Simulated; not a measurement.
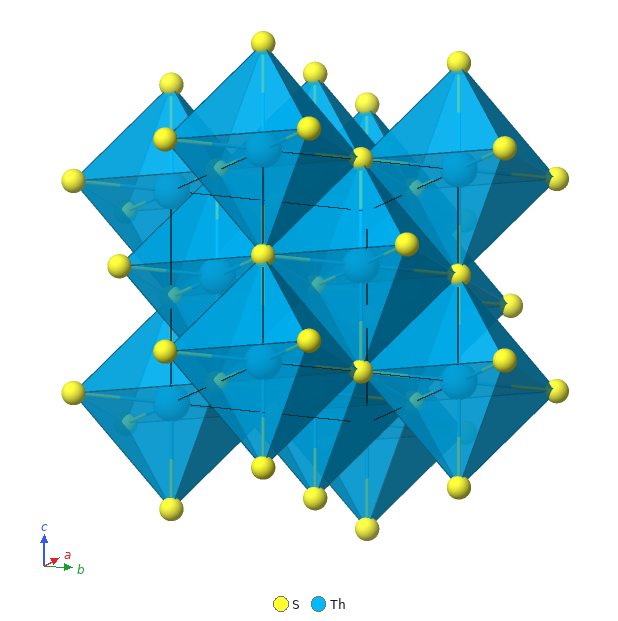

The image is a polyhedral drawing of a crystal, viewed from a general direction. Lines trace the edges of the drawn cell (a repeat of the simulation cell). Some atoms of the next cells are drawn as well. Cell: a = 5.682 Å, b = 5.682 Å, c = 5.682 Å, α = 90.00°, β = 90.00°, γ = 90.57°.

Description:

The stoichiometry is ThS. Strictly the space group is Immm (No. 71, within 0.01 Å). It is a distorted form of a face-centred cubic structure, space group Fm-3m (No. 225) within 0.25 Å: rock salt (NaCl type). With Z = 4, the cell contains 4 Th, 4 S. The polyhedra are ThS6 octahedra; they share corners and edges. S is linked to six Th in an octahedral arrangement at about 2.8 Å. Each Th is bonded to six S in an octahedral arrangement at about 2.8 Å. The bonds build a three-dimensional framework.

It derives from a structure as deposited in the Crystallography Open Database. The cell was then strained or its atoms displaced on purpose. It was the input of a calculation with the program.

Cost: the run behind this (2 atoms in its input) took 6.3 s (wall time) on one thread (processor not recorded). The program was a development build.
